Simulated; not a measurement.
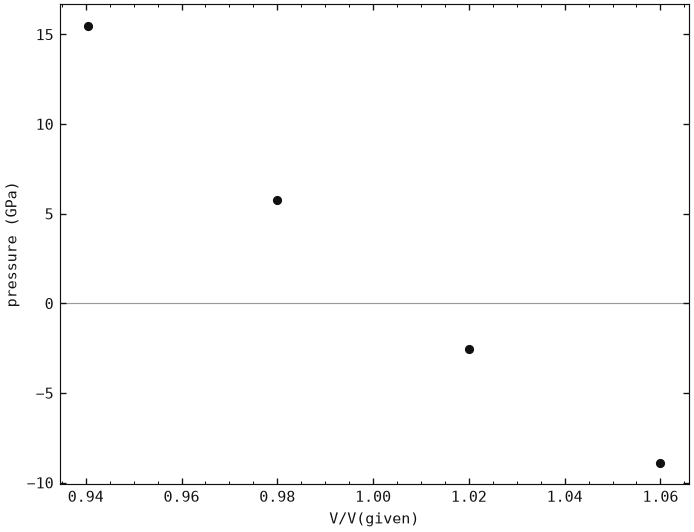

The plot gives the computed pressure against V/V(given) for PaO, space group Fm-3m (No. 225).

Cell as given: a = 3.481 Å, b = 3.481 Å, c = 3.481 Å, α = 60.00°, β = 60.00°, γ = 60.00°; 2 atoms.

Method: periodic Kohn-Sham DFT of a crystal at fixed atoms, scaled to the stated factor times the given cell; pressure positive in compression. Level: PBE, no spin-orbit coupling.

- method: frozen-core PAW
- relativity: scalar
- k mesh: 11×11×11
- occupations: Fermi–Dirac
- smearing width: 0.01 eV
- wave cutoff: 420 eV
- PAW set: soft_2

V(given) is 14.91 Å³/atom.

The point at V/V(given) 1.000 is left out of the plot. What does the calculation give there?

| V/V(given) | pressure (GPa) |
| --- | --- |
| 1.000 | 1.4 |

Keep in mind: no spin-orbit coupling on heavy atoms; open f shell, the state may not be the lowest.

Run times: 5 timed runs behind this (inputs of 2 atoms) needed 6.5 to 20 s of wall time each (median 6.7 s), on one thread (processor not recorded). The program was a development build.
